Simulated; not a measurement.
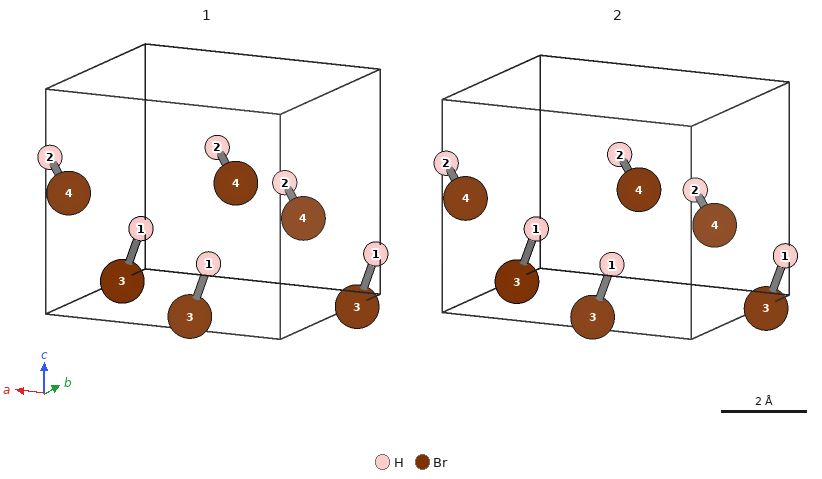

Two geometries of solid HBr (set up in Cmc2_1), drawn at one scale. One is the start of a relaxation, the other its converged end. A ball-and-stick model of the conventional cell (2 times the calculation's cell), seen from a free direction. Lengths and directions refer to the drawn axes.

The calculation used an electronic-structure code, DFT PBEsol, scalar-relativistic, plane waves, PAW. Settings: plane-wave cutoff 420 eV; k-point mesh 6 × 6 × 4; occupations gaussian; smearing width 0.02 eV; no spin polarisation; cell and atoms relaxed; force threshold 0.005 eV/Å; at most 80 steps.

Which of the two is the end point?

Answer. Structure 2 is the relaxed one. Over 9 accepted moves (10 points after the start) the energy falls by 3.8 meV per atom. Largest force component: 0.044 eV/Å at the start, 0.0024 eV/Å at the end. Pressure: −0.15 GPa at the start and 0.01 GPa at the end. At 1 point the geometry stayed and the basis and grid were re-selected for the new cell (energy shift of less than 0.05 meV per atom at most each time). The largest moves relative to the cell, 0.041 Å, are those of Br3 and Br4. Br4 goes along [0 3 −2]. Largest moves by element: Br 0.041 Å, H 0.032 Å. Cell: a 6.217 → 6.596 Å (+6.1 %), b 5.411 → 5.309 Å (−1.9 %), c 5.489 → 5.196 Å (−5.3 %). Volume −1.5 %. Some distances before and after: H1–Br3 1.480 → 1.498 Å. The space group stays Cmc2_1 (No. 36). The run took 71 s on 1 thread of Arm Neoverse V1 (shared host), peak memory 0.36 GiB.

Limits of the set-up: without a dispersion correction the spacing of layers or molecules that only dispersion holds together is unreliable.
